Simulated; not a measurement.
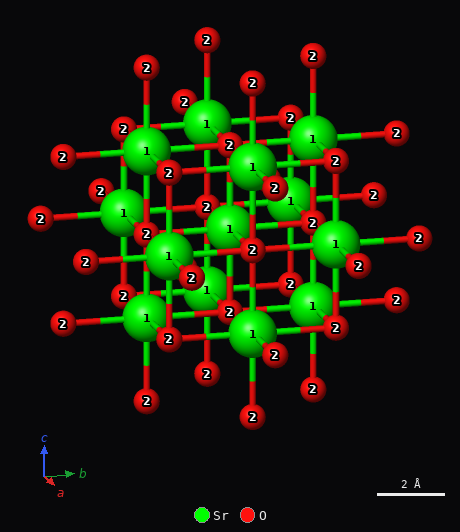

Reference structure: solid SrO (built on the measured structure type) at its r2SCAN-relaxed geometry. Style: ball-and-stick. Shown: the conventional cell (4 times the calculation's cell), slightly off an axis. Lengths and directions refer to the drawn axes.

Theory: DFT, PBE, plane waves, PAW. (plane-wave cutoff 420 eV; k-point mesh 8 × 8 × 8; occupations fermi dirac; smearing width 0.02 eV; no spin polarisation)

The variant: The cell is strained by −3.2 % along b and none across it (volume −3.2 %). The atoms were relaxed with r2SCAN under that strain, and this is a single point on that geometry.

What is the effect?

Near-neighbour distances before and after: O–Sr 2.580 → 2.496 to 2.580 Å. The space group (tolerance 0.01 Å) goes from Fm-3m (No. 225) to I4/mmm (No. 139). Energy change: +17.8 meV per atom. Pressure: 1.8 GPa before, 5.3 GPa after. The principal stresses (compression positive) are 8.9 GPa along b and 3.5 GPa across it. All forces vanish by symmetry.

The changed structure in the same view:

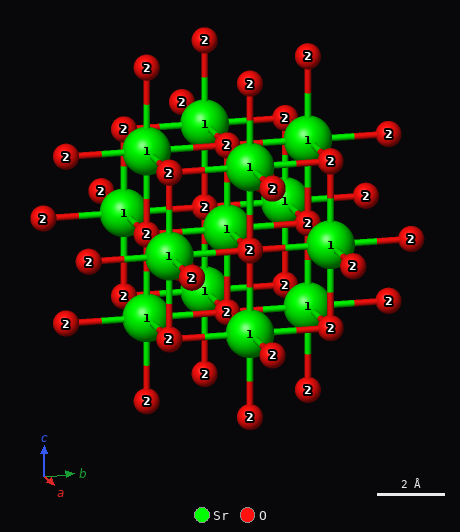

Time and hardware: of two timed runs behind this (PBE single point; inputs of 2 atoms), the shorter took 0.3 s of wall time and the longer 0.39 s, on 4 threads of Intel Xeon 6975P-C (Granite Rapids). The hosts were shared, and the program was a development build.
